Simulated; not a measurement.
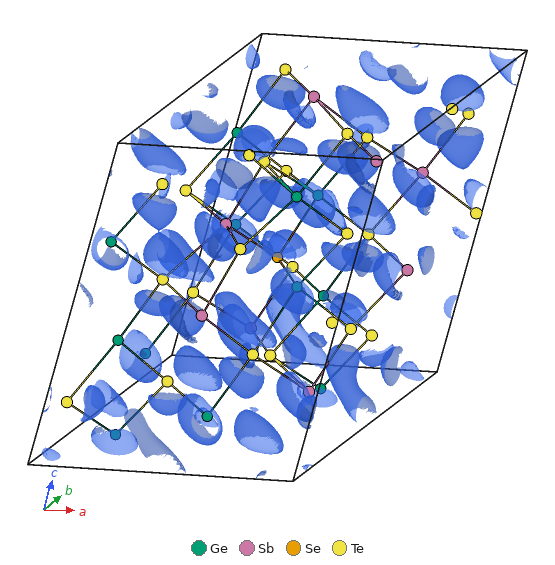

Figure. Se on a tellurium site in Ge3Sb2Te6 (44-site supercell, charge +1 at the neutral defect's positions). Change of density from the neutral defect, for each electron removed, positive where density is lost: blue surfaces at +0.002, none at −0.002 1/Å³, in the supercell (defect at the centre) seen at an oblique angle (the regions close to the nuclei are left out). Cores are masked to 0.8 Å (Ge), 0.9 Å (Sb), 0.8 Å (Se) and 0.9 Å (Te).

Host space group C2/m; k mesh 1×1×1 (Γ alone, too coarse to place levels well against the band edges), Gaussian smearing of 0.05 eV; spin-polarised; the charge is compensated by a uniform background, with no correction for the cell's size. The whole host distorts in the relaxation (its database cell isn't a minimum at this level), so more than the defect changes. The host cell comes from a database of computed structures, not from a measurement. The defect started at one place with small seeded moments; other sites and spin states weren't tried.

Computed with an electronic-structure code, DFT PBE, scalar-relativistic, plane waves, PAW.

Core electrons are frozen (PAW), so the fields are smoothed inside the atomic spheres.

Does the defect hold the charge?

Answer. The map is the change of the whole density, so it holds the host's screening as well as the carrier: under 10 % of it stands above the even share that like atoms far from the site hold, and about 10 % lies on the five atoms within 3.0 Å of the site, out of 44.
Shares are sums over atomic cells sized by the Bader volumes.
Neither charge state keeps a moment in this calculation; in the one with an odd electron count both spins share partly filled bands, which isn't shown to be the ground state.
The charged cell has no gap at its Fermi level and the moment changes by less than the charge: the charge is exchanged largely with partly filled bands or levels, so in this small cell it isn't a clean charge state of the defect, whatever the isolated defect does.

Run times: 74 s (charged defect), 8.3 s (perfect supercell) and 70 s (neutral defect), on 8 threads of Arm Neoverse V1 (shared host).
